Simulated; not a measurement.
# Energy of YSb along a strain of the cell

System: YSb (Fmmm, 2 atoms in the cell).
Method: DFT PBEsol, scalar-relativistic, plane waves, PAW, no spin polarisation.

The 6 runs differ only in the geometry, by a strain of the cell at fixed fractional positions. Against run 3, the strain is εxx = −0.93 η and εyy = η. The structure derives from an entry of the Crystallography Open Database.

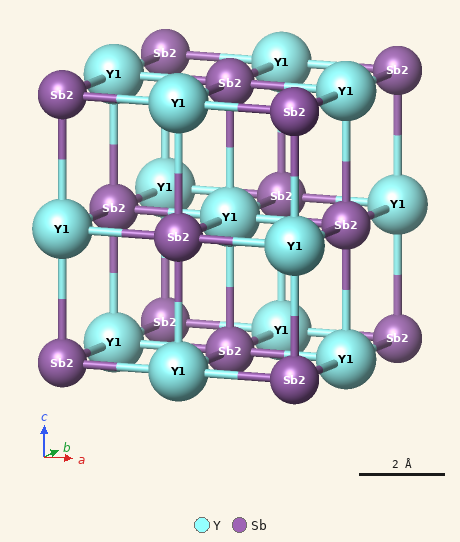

Figure 1. The structure of run 3 (ball-and-stick view of the cell 4 times as large as that of the calculation, set on its symmetry axes, seen slightly off an axis; atoms are numbered from 1 in the order of the input). An atom can appear more than once, as a periodic image.

## Input of run 3
```yaml
crystal:
  lattice:
    - [0.0, 2.9789375, 3.095]
    - [3.2110625, 0.0, 3.095]
    - [3.2110625, 2.9789375, 0.0]
  atoms:
    - { symbol: "Y", position: [0.5, 0.5, 0.5] }
    - { symbol: Sb, position: [0.0, 0.0, 0.0] }
basis:
  ecutwfc: 420
kpoints:
  mp_grid: { grid: [14, 14, 14] }
hamiltonian:
  xc: pbesol
scf:
  occupations: { method: gaussian, width: 0.15 }
output:
  forces: true
  stress: true
  eigenvalues: true
```

Command:
```bash
dft run input.yaml --threads 1 --pin off --max-ram 2560MiB --backend cpu --events-out ev --progress --plain --runs-dir out
```

Run 5 differs from it as follows:
```diff
-    - [0.0, 2.9789375, 3.095]
-    - [3.2110625, 0.0, 3.095]
-    - [3.2110625, 2.9789375, 0.0]
+    - [0.0, 3.048575, 3.095]
+    - [3.141425, 0.0, 3.095]
+    - [3.141425, 3.048575, 0.0]
```

## Results, with one run withheld

```csv
run,strain parameter η (%),"free energy per atom, from the lowest run given (meV)",pressure (GPa)
1,−1.5584,52.77,−0.72
2,−0.7792,35.25,−1.11
3,0.0000,20.71,−1.44
4,1.5584,0.00,−1.91
5,2.3377,?,?
6,10.1299,73.42,−0.26
```

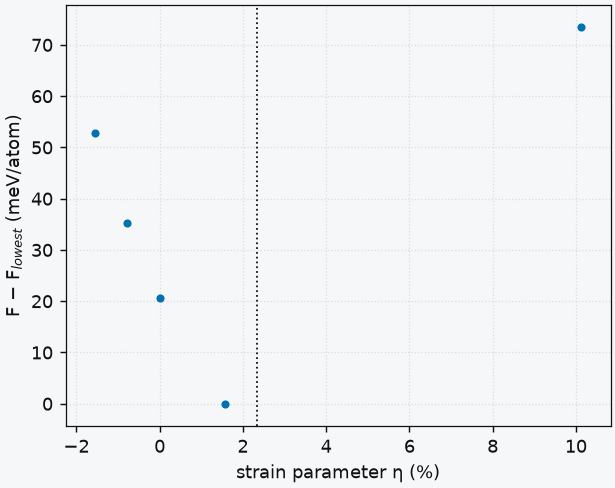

Figure 2. Free energy per atom of the runs given; the dotted line marks run 5.

Estimate the energy of run 5 from the others.

A cubic polynomial in the coordinate, fitted to the 5 runs given, misses them by at most 0.03 meV per atom. With x = η − 1.8701, it reads F = −2.7981 − 8.2868 x + 2.254 x² − 0.016175 x³ (meV per atom). At run 5 it gives −6.18 meV per atom, and the run itself gives −6.36. The fit has its minimum at η = 3.7462 %.

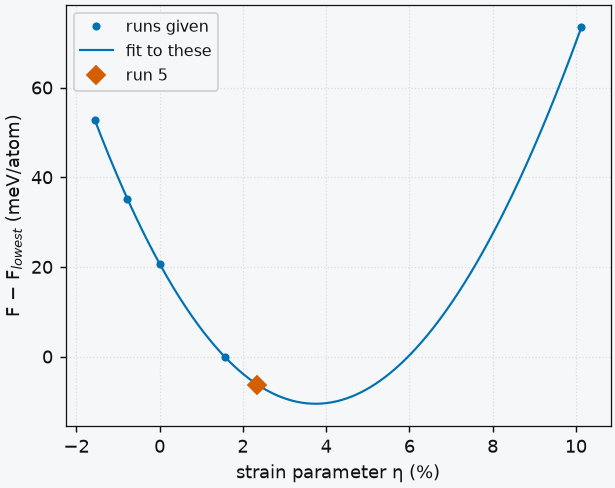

Figure 3. The fit and the withheld run.

## Output, shortened to warnings, some set-up lines, iterations and results (run 5)
```
Basis set: ecut = 420 eV, 1175 PW (Γ), exchange–correlation on 60×60×60 points (8 copies of the dense FFT grid, shifted against one another)
Symmetry: 8 space group operations
k-points: 428 of 2744
Initial density: superposition of atomic densities (neutral atoms: chi_scale 0, normalization atom), corrected by the library's trained network
[...]
SCF iter   1: F=—  HF=-10205.557515 eV  |F-HF|=—  |Δ(HF+E_count)|=         —  Δρ=2.29e-3  dr2=2.16e-3  ethr=1.77e-3  ⟨swp⟩=5.6  Hψ=35144  notcnv=0
SCF iter   2: F=—  HF=-10205.555910 eV  |F-HF|=—  |Δ(HF+E_count)|=   1.61e-3  Δρ=1.37e-3  dr2=8.22e-4  ethr=8.30e-6  ⟨swp⟩=2.5  Hψ=15115  notcnv=0
SCF iter   3: F=—  HF=-10205.555765 eV  |F-HF|=—  |Δ(HF+E_count)|=   1.44e-4  Δρ=4.08e-4  dr2=6.33e-5  ethr=3.16e-6  ⟨swp⟩=2.0  Hψ=12419  notcnv=0
SCF iter   4: F=—  HF=-10205.555729 eV  |F-HF|=—  |Δ(HF+E_count)|=   3.65e-5  Δρ=1.46e-4  dr2=1.88e-5  ethr=2.43e-7  ⟨swp⟩=2.0  Hψ=12398  notcnv=0
SCF iter   5: F=—  HF=-10205.555726 eV  |F-HF|=—  |Δ(HF+E_count)|=   2.65e-6  Δρ=4.42e-5  dr2=1.65e-6  ethr=7.24e-8  ⟨swp⟩=2.7  Hψ=12950  notcnv=0
SCF iter   6: F=—  HF=-10205.555726 eV  |F-HF|=—  |Δ(HF+E_count)|=   2.04e-7  Δρ=1.94e-5  dr2=1.62e-7  ethr=6.35e-9  ⟨swp⟩=2.0  Hψ=8902  notcnv=0
SCF iter   7: F=-10205.555726 eV  HF=-10205.555726 eV  |F-HF|=6.42e-9  |Δ(HF+E_count)|=   4.69e-8  Δρ=4.22e-6  dr2=7.15e-9  ethr=3.85e-10  ⟨swp⟩=5.6  Hψ=28398  notcnv=0
SCF 1 converged in 7 iterations: F = -10205.555726 eV  dr2 = 7.15e-9
SCF converged after 7 iterations
Free energy (F): -10205.555726 eV
Harris-Foulkes:  -10205.555726 eV  (|F-HF|=6.42e-9)
Internal energy: -10205.552214 eV  (E = F + TS)
E sigma→0 (E₀):  -10205.553970 eV
Entropy (-TS):   -0.003512 eV (-1.756 meV/atom)
Fermi energy:    9.896668 eV
--- Per-component energies (eV) ---
  E_band       = -273.965310
  E_kinetic    = 513.390211
  E_local      = -2219.957713  (includes V_loc(G=0)·N_el)
  E_nonlocal   = 416.441198
  E_hartree    = 931.984458
  E_xc         = -310.055098
  E_vxc        = -296.017032  (∫ρ·V_xc dr)
  E_paw        = -7274.728802  (= ΣΔE_a)
  E_vpaw       = -551.787941  (= ΣTr[D̂ρ^β])
  E_aug_tail   = 0.000001  (compensation charges beyond the density's cutoff)
  E_ewald      = -2263.107100
  E_core_change = 0.480630  (= ΣΔE_core)
  E_smearing   = -0.003512  (= −TS)
  E_closure    = 0.000000  (closes the sum)
  Σ components = -10205.555726   (vs F -10205.555726, Δ=0.00e0)
--- Forces (eV/Å), atoms counted from 1 ---
  atom   1  Y      0.00000000     0.00000000     0.00000000
  atom   2  Sb     0.00000000     0.00000000     0.00000000
  max |Σ_I F_I| component: 1.26e-29 eV/Å
--- Stress (GPa, compression-positive) ---
       -3.850893       0.000000       0.000000
        0.000000      -0.140160       0.000000
        0.000000       0.000000      -2.176961
  P = ⅓ Tr σ = -2.0560 GPa (-20.560 kbar)
```

Run times: 6 timed runs behind this (PBEsol single point; inputs of 2 atoms) took 20 to 26 s of wall time each (median 20 s), on one thread of Arm Neoverse V1. The hosts were shared, and the program was a development build.
